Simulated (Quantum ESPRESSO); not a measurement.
Run report: MnO2, band-structure run (part 1 of 3)

The run: band-structure run of MnO2 (P6₃/mmc, 6 atoms in the cell). Method and program: Kohn-Sham DFT of a periodic cell, PBEsol, GBRV 1.5 PBEsol, spin-polarised (Quantum ESPRESSO 7.5).

The structure derives from a Materials Project entry.

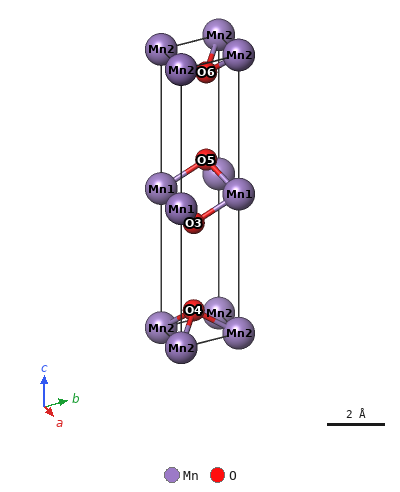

*The input geometry (ball-and-stick view of the cell of the calculation, seen slightly off an axis; atoms are numbered from 1 in the order of the input).*

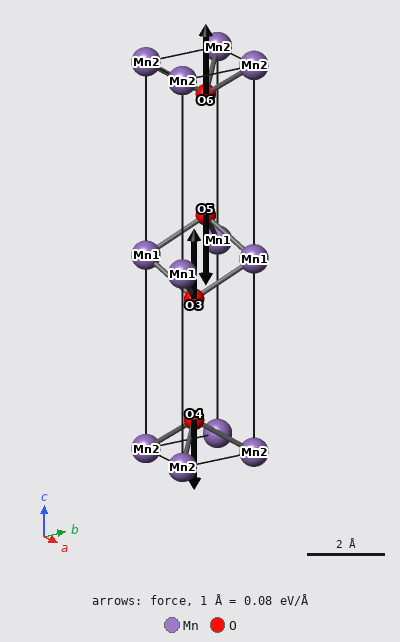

*Forces on the atoms as black arrows (ball-and-stick view of the cell of the calculation, seen slightly off an axis; atoms are numbered from 1 in the order of the input).*

The largest act on all 4 O atoms (0.15 eV/Å). The geometry is not a stationary point of this energy.

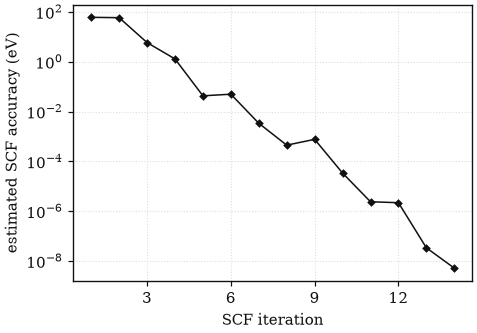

*Convergence of the self-consistent field: estimated SCF accuracy against the iteration.*

The field takes 14 iterations in all.

These pictures come from the run below.

### The input
```
&CONTROL
  calculation = 'scf'
  prefix = 'pwscf'
  outdir = './tmp'
  pseudo_dir = './pseudo'
  tprnfor = .true.
  tstress = .true.
  disk_io = 'low'
/
&SYSTEM
  ibrav = 0
  celldm(1) = 8
  nat = 6
  ntyp = 2
  ecutwfc = 45
  ecutrho = 360
  nbnd = 40
  occupations = 'smearing'
  smearing = 'fd'
  degauss = 0.00367493
  nspin = 2
  starting_magnetization(1) = 0.2667
  starting_magnetization(2) = 0
/
&ELECTRONS
  conv_thr = 1.2d-09
  electron_maxstep = 120
  mixing_beta = 0.3
/
ATOMIC_SPECIES
Mn    54.9380 mn_pbesol_v1.5.uspp.F.UPF
O     15.9990 o_pbesol_v1.2.uspp.F.UPF
CELL_PARAMETERS alat
  0.6743854842663   0.0000000000000   0.0000000000000
 -0.3371927421213   0.5840349613178   0.0000000000000
  0.0000000000000   0.0000000000000   2.4145367838728
ATOMIC_POSITIONS crystal
Mn     0.0000000000    0.0000000000    0.5000000000
Mn     0.0000000000    0.0000000000    0.0000000000
O      0.6666666667    0.3333333333    0.4068564500
O      0.6666666667    0.3333333333    0.0931435500
O      0.3333333333    0.6666666667    0.5931435500
O      0.3333333333    0.6666666667    0.9068564500
K_POINTS automatic
11 11 3 0 0 0
```

### File bands.in
```
&CONTROL
  calculation = 'bands'
  prefix = 'pwscf'
  outdir = './tmp'
  pseudo_dir = './pseudo'
  disk_io = 'low'
  verbosity = 'high'
/
&SYSTEM
  ibrav = 0
  celldm(1) = 8
  nat = 6
  ntyp = 2
  ecutwfc = 45
  ecutrho = 360
  nbnd = 40
  occupations = 'smearing'
  smearing = 'fd'
  degauss = 0.00367493
  nspin = 2
  starting_magnetization(1) = 0.2667
  starting_magnetization(2) = 0
/
&ELECTRONS
  conv_thr = 1d-08
  electron_maxstep = 120
  mixing_beta = 0.3
  diago_full_acc = .true.
  startingwfc = 'random'
/
ATOMIC_SPECIES
Mn    54.9380 mn_pbesol_v1.5.uspp.F.UPF
O     15.9990 o_pbesol_v1.2.uspp.F.UPF
CELL_PARAMETERS alat
  0.6743854842663   0.0000000000000   0.0000000000000
 -0.3371927421213   0.5840349613178   0.0000000000000
  0.0000000000000   0.0000000000000   2.4145367838728
ATOMIC_POSITIONS crystal
Mn     0.0000000000    0.0000000000    0.5000000000
Mn     0.0000000000    0.0000000000    0.0000000000
O      0.6666666667    0.3333333333    0.4068564500
O      0.6666666667    0.3333333333    0.0931435500
O      0.3333333333    0.6666666667    0.5931435500
O      0.3333333333    0.6666666667    0.9068564500
K_POINTS crystal
60
 0.0000000000  0.0000000000  0.0000000000 1
 0.0555555556  0.0000000000  0.0000000000 1
 0.1111111111  0.0000000000  0.0000000000 1
 0.1666666667  0.0000000000  0.0000000000 1
 0.2222222222  0.0000000000  0.0000000000 1
 0.2777777778  0.0000000000  0.0000000000 1
 0.3333333333  0.0000000000  0.0000000000 1
 0.3888888889  0.0000000000  0.0000000000 1
 0.4444444444  0.0000000000  0.0000000000 1
 0.5000000000  0.0000000000  0.0000000000 1
 0.4666666667  0.0666666667  0.0000000000 1
 0.4333333333  0.1333333333  0.0000000000 1
 0.4000000000  0.2000000000  0.0000000000 1
 0.3666666667  0.2666666667  0.0000000000 1
 0.3333333333  0.3333333333  0.0000000000 1
 0.3030303030  0.3030303030  0.0000000000 1
 0.2727272727  0.2727272727  0.0000000000 1
 0.2424242424  0.2424242424  0.0000000000 1
 0.2121212121  0.2121212121  0.0000000000 1
 0.1818181818  0.1818181818  0.0000000000 1
 0.1515151515  0.1515151515  0.0000000000 1
 0.1212121212  0.1212121212  0.0000000000 1
 0.0909090909  0.0909090909  0.0000000000 1
 0.0606060606  0.0606060606  0.0000000000 1
 0.0303030303  0.0303030303  0.0000000000 1
 0.0000000000  0.0000000000  0.0000000000 1
 0.0000000000  0.0000000000  0.5000000000 1
 0.0500000000  0.0000000000  0.5000000000 1
 0.1000000000  0.0000000000  0.5000000000 1
 0.1500000000  0.0000000000  0.5000000000 1
 0.2000000000  0.0000000000  0.5000000000 1
 0.2500000000  0.0000000000  0.5000000000 1
 0.3000000000  0.0000000000  0.5000000000 1
 0.3500000000  0.0000000000  0.5000000000 1
 0.4000000000  0.0000000000  0.5000000000 1
 0.4500000000  0.0000000000  0.5000000000 1
 0.5000000000  0.0000000000  0.5000000000 1
 0.4666666667  0.0666666667  0.5000000000 1
 0.4333333333  0.1333333333  0.5000000000 1
 0.4000000000  0.2000000000  0.5000000000 1
 0.3666666667  0.2666666667  0.5000000000 1
 0.3333333333  0.3333333333  0.5000000000 1
 0.3055555556  0.3055555556  0.5000000000 1
 0.2777777778  0.2777777778  0.5000000000 1
 0.2500000000  0.2500000000  0.5000000000 1
 0.2222222222  0.2222222222  0.5000000000 1
 0.1944444444  0.1944444444  0.5000000000 1
 0.1666666667  0.1666666667  0.5000000000 1
 0.1388888889  0.1388888889  0.5000000000 1
 0.1111111111  0.1111111111  0.5000000000 1
 0.0833333333  0.0833333333  0.5000000000 1
 0.0555555556  0.0555555556  0.5000000000 1
 0.0277777778  0.0277777778  0.5000000000 1
 0.0000000000  0.0000000000  0.5000000000 1
 0.5000000000  0.0000000000  0.5000000000 1
 0.5000000000  0.0000000000  0.2500000000 1
 0.5000000000  0.0000000000  0.0000000000 1
 0.3333333333  0.3333333333  0.0000000000 1
 0.3333333333  0.3333333333  0.2500000000 1
 0.3333333333  0.3333333333  0.5000000000 1
```

Command:
```bash
OMP_NUM_THREADS=1 mpirun -n 2 pw.x -nk 2 -in pw.in > pw.out
OMP_NUM_THREADS=1 mpirun -n 2 pw.x -nk 2 -in bands.in > bands.out
```

### Log
```
This program is part of the open-source Quantum ESPRESSO suite
     for quantum simulation of materials; please cite
         "P. Giannozzi et al., J. Phys.:Condens. Matter 21 395502 (2009);
         "P. Giannozzi et al., J. Phys.:Condens. Matter 29 465901 (2017);
         "P. Giannozzi et al., J. Chem. Phys. 152 154105 (2020);
          URL
     in publications or presentations arising from this work. More details at

     Message from routine setup:
     using ibrav=0 with symmetry is DISCOURAGED, use correct ibrav instead

     K-points division:     npool     =       2
     Subspace diagonalization in iterative solution of the eigenvalue problem:
     a serial algorithm will be used

     G-vector sticks info
     --------------------
     sticks:   dense  smooth     PW     G-vecs:    dense   smooth      PW
     Sum         733     361    109                56157    19907    3393

     Using Slab Decomposition

     bravais-lattice index     =            0
     lattice parameter (alat)  =       8.0000  a.u.
     unit-cell volume          =     486.9124 (a.u.)^3
     number of atoms/cell      =            6
     number of atomic types    =            2
     number of electrons       =        54.00
     number of Kohn-Sham states=           40
     kinetic-energy cutoff     =      45.0000  Ry
     charge density cutoff     =     360.0000  Ry
     scf convergence threshold =      1.2E-09
     mixing beta               =       0.3000
     number of iterations used =            8  plain     mixing
     Exchange-correlation= SLA  PW   PSX  PSC
                           (   1   4  10   8   0   0   0)

     celldm(1)=   8.000000  celldm(2)=   0.000000  celldm(3)=   0.000000
     celldm(4)=   0.000000  celldm(5)=   0.000000  celldm(6)=   0.000000

     crystal axes: (cart. coord. in units of alat)
               a(1) = (   0.674385   0.000000   0.000000 )
               a(2) = (  -0.337193   0.584035   0.000000 )
               a(3) = (   0.000000   0.000000   2.414537 )

     reciprocal axes: (cart. coord. in units 2 pi/alat)
               b(1) = (  1.482831  0.856113 -0.000000 )
               b(2) = (  0.000000  1.712226  0.000000 )
               b(3) = (  0.000000 -0.000000  0.414158 )

     PseudoPot. # 1 for Mn read from file:
     mn_pbesol_v1.5.uspp.F.UPF
     Pseudo is Ultrasoft + core correction, Zval = 15.0
     Generated by new atomic code, or converted to UPF format
     Using radial grid of  859 points,  6 beta functions with:
                l(1) =   0
                l(2) =   0
                l(3) =   1
                l(4) =   1
                l(5) =   2
                l(6) =   2
     Q(r) pseudized with  8 coefficients,  rinner =    0.950   0.950   0.950
                                                       0.950   0.950

     PseudoPot. # 2 for O  read from file:
     o_pbesol_v1.2.uspp.F.UPF
     Pseudo is Ultrasoft + core correction, Zval =  6.0
     Generated by new atomic code, or converted to UPF format
     Using radial grid of  737 points,  5 beta functions with:
                l(1) =   0
                l(2) =   0
                l(3) =   1
                l(4) =   1
                l(5) =   2
     Q(r) pseudized with  8 coefficients,  rinner =    0.900   0.900   0.900
                                                       0.900   0.900

     atomic species   valence    mass     pseudopotential
     Mn               15.00    54.93800     Mn( 1.00)
     O                 6.00    15.99900     O ( 1.00)

     Starting magnetic structure
     atomic species   magnetization
     Mn              0.267
     O               0.000

     24 Sym. Ops., with inversion, found (12 have fractional translation)

   Cartesian axes

     site n.     atom                  positions (alat units)
         1        Mn     tau(   1) = (   0.0000000   0.0000000   1.2072684  )
         2        Mn     tau(   2) = (   0.0000000   0.0000000   0.0000000  )
         3        O      tau(   3) = (   0.3371927   0.1946783   0.9823699  )
         4        O      tau(   4) = (   0.3371927   0.1946783   0.2248985  )
         5        O      tau(   5) = (  -0.0000000   0.3893566   1.4321669  )
         6        O      tau(   6) = (  -0.0000000   0.3893566   2.1896383  )

     number of k points=    32  Fermi-Dirac smearing, width (Ry)=  0.0037
                       cart. coord. in units 2pi/alat
        k(    1) = (   0.0000000   0.0000000   0.0000000), wk =   0.0027548
        k(    2) = (   0.0000000   0.0000000   0.1380527), wk =   0.0055096
        k(    3) = (   0.0000000   0.1556569   0.0000000), wk =   0.0165289
        k(    4) = (   0.0000000   0.1556569   0.1380527), wk =   0.0330579
        k(    5) = (   0.0000000   0.3113139   0.0000000), wk =   0.0165289
        k(    6) = (   0.0000000   0.3113139   0.1380527), wk =   0.0330579
        k(    7) = (   0.0000000   0.4669708   0.0000000), wk =   0.0165289
        k(    8) = (   0.0000000   0.4669708   0.1380527), wk =   0.0330579
        k(    9) = (   0.0000000   0.6226277   0.0000000), wk =   0.0165289
        k(   10) = (   0.0000000   0.6226277   0.1380527), wk =   0.0330579
        k(   11) = (   0.0000000   0.7782847   0.0000000), wk =   0.0165289
        k(   12) = (   0.0000000   0.7782847   0.1380527), wk =   0.0330579
        k(   13) = (   0.1348029   0.2334854   0.0000000), wk =   0.0165289
        k(   14) = (   0.1348029   0.2334854   0.1380527), wk =   0.0330579
        k(   15) = (   0.1348029   0.3891423   0.0000000), wk =   0.0330579
        k(   16) = (   0.1348029   0.3891423   0.1380527), wk =   0.0661157
        k(   17) = (   0.1348029   0.5447993   0.0000000), wk =   0.0330579
        k(   18) = (   0.1348029   0.5447993   0.1380527), wk =   0.0661157
        k(   19) = (   0.1348029   0.7004562   0.0000000), wk =   0.0330579
        k(   20) = (   0.1348029   0.7004562   0.1380527), wk =   0.0661157
        k(   21) = (   0.1348029   0.8561131   0.0000000), wk =   0.0165289
        k(   22) = (   0.1348029   0.8561131   0.1380527), wk =   0.0330579
        k(   23) = (   0.2696057   0.4669708   0.0000000), wk =   0.0165289
        k(   24) = (   0.2696057   0.4669708   0.1380527), wk =   0.0330579
        k(   25) = (   0.2696057   0.6226277   0.0000000), wk =   0.0330579
        k(   26) = (   0.2696057   0.6226277   0.1380527), wk =   0.0661157
        k(   27) = (   0.2696057   0.7782847   0.0000000), wk =   0.0330579
        k(   28) = (   0.2696057   0.7782847   0.1380527), wk =   0.0661157
        k(   29) = (   0.4044086   0.7004562   0.0000000), wk =   0.0165289
        k(   30) = (   0.4044086   0.7004562   0.1380527), wk =   0.0330579
        k(   31) = (   0.4044086   0.8561131   0.0000000), wk =   0.0165289
        k(   32) = (   0.4044086   0.8561131   0.1380527), wk =   0.0330579

     Dense  grid:    56157 G-vectors     FFT dimensions: (  36,  36, 120)

     Smooth grid:    19907 G-vectors     FFT dimensions: (  24,  24,  90)

     Check: negative core charge=   -0.000012
     Generating pointlists ...
     new r_m :   0.1855 (alat units)  1.4838 (a.u.) for type    1
     new r_m :   0.1855 (alat units)  1.4838 (a.u.) for type    2

     Initial potential from superposition of free atoms

     starting charge      52.9998, renormalised to      54.0000
     Starting wfcs are   42 randomized atomic wfcs

     Self-consistent Calculation

     iteration #  1     ecut=    45.00 Ry     beta= 0.30
     Davidson diagonalization with overlap
     ethr =  1.00E-02,  avg # of iterations =  5.6

     total energy              =    -550.01677436 Ry
     estimated scf accuracy    <       4.48098445 Ry

     total magnetization       =     6.00 Bohr mag/cell
     absolute magnetization    =     6.14 Bohr mag/cell

     iteration #  2     ecut=    45.00 Ry     beta= 0.30
     Davidson diagonalization with overlap
     ethr =  8.30E-03,  avg # of iterations =  2.0

     total energy              =    -550.44307620 Ry
     estimated scf accuracy    <       4.30922290 Ry

     total magnetization       =     5.33 Bohr mag/cell
     absolute magnetization    =     5.34 Bohr mag/cell

     iteration #  3     ecut=    45.00 Ry     beta= 0.30
     Davidson diagonalization with overlap
     ethr =  7.98E-03,  avg # of iterations =  1.1

     total energy              =    -551.12599102 Ry
     estimated scf accuracy    <       0.43365447 Ry

     total magnetization       =     6.00 Bohr mag/cell
     absolute magnetization    =     6.27 Bohr mag/cell

     iteration #  4     ecut=    45.00 Ry     beta= 0.30
     Davidson diagonalization with overlap
     ethr =  8.03E-04,  avg # of iterations =  1.9

     total energy              =    -551.20879547 Ry
     estimated scf accuracy    <       0.09471713 Ry

     total magnetization       =     6.00 Bohr mag/cell
     absolute magnetization    =     6.15 Bohr mag/cell

     iteration #  5     ecut=    45.00 Ry     beta= 0.30
     Davidson diagonalization with overlap
     ethr =  1.75E-04,  avg # of iterations =  1.9

     total energy              =    -551.21876636 Ry
     estimated scf accuracy    <       0.00316407 Ry

     total magnetization       =     6.00 Bohr mag/cell
     absolute magnetization    =     6.16 Bohr mag/cell

     iteration #  6     ecut=    45.00 Ry     beta= 0.30
     Davidson diagonalization with overlap
     ethr =  5.86E-06,  avg # of iterations =  5.2

     total energy              =    -551.21844389 Ry
     estimated scf accuracy    <       0.00370794 Ry

     total magnetization       =     6.00 Bohr mag/cell
     absolute magnetization    =     6.13 Bohr mag/cell

     iteration #  7     ecut=    45.00 Ry     beta= 0.30
     Davidson diagonalization with overlap
     ethr =  5.86E-06,  avg # of iterations =  1.1

     total energy              =    -551.21871605 Ry
     estimated scf accuracy    <       0.00025183 Ry

     total magnetization       =     6.00 Bohr mag/cell
     absolute magnetization    =     6.12 Bohr mag/cell

     iteration #  8     ecut=    45.00 Ry     beta= 0.30
     Davidson diagonalization with overlap
     ethr =  4.66E-07,  avg # of iterations =  1.5

     total energy              =    -551.21875750 Ry
     estimated scf accuracy    <       0.00003331 Ry

     total magnetization       =     6.00 Bohr mag/cell
     absolute magnetization    =     6.12 Bohr mag/cell

     iteration #  9     ecut=    45.00 Ry     beta= 0.30
     Davidson diagonalization with overlap
     ethr =  6.17E-08,  avg # of iterations =  1.0

     total energy              =    -551.21874845 Ry
     estimated scf accuracy    <       0.00005627 Ry

     total magnetization       =     6.00 Bohr mag/cell
     absolute magnetization    =     6.11 Bohr mag/cell

     iteration # 10     ecut=    45.00 Ry     beta= 0.30
     Davidson diagonalization with overlap
     ethr =  6.17E-08,  avg # of iterations =  1.5

     total energy              =    -551.21876074 Ry
     estimated scf accuracy    <       0.00000250 Ry

     total magnetization       =     6.00 Bohr mag/cell
     absolute magnetization    =     6.11 Bohr mag/cell
```

A run of the PBEsol band structure behind this (6 atoms in its input) took 2.7 min of wall time on 2 MPI ranks of Intel Xeon Platinum 8488C (Sapphire Rapids). The host was shared with other jobs, which can slow a run.
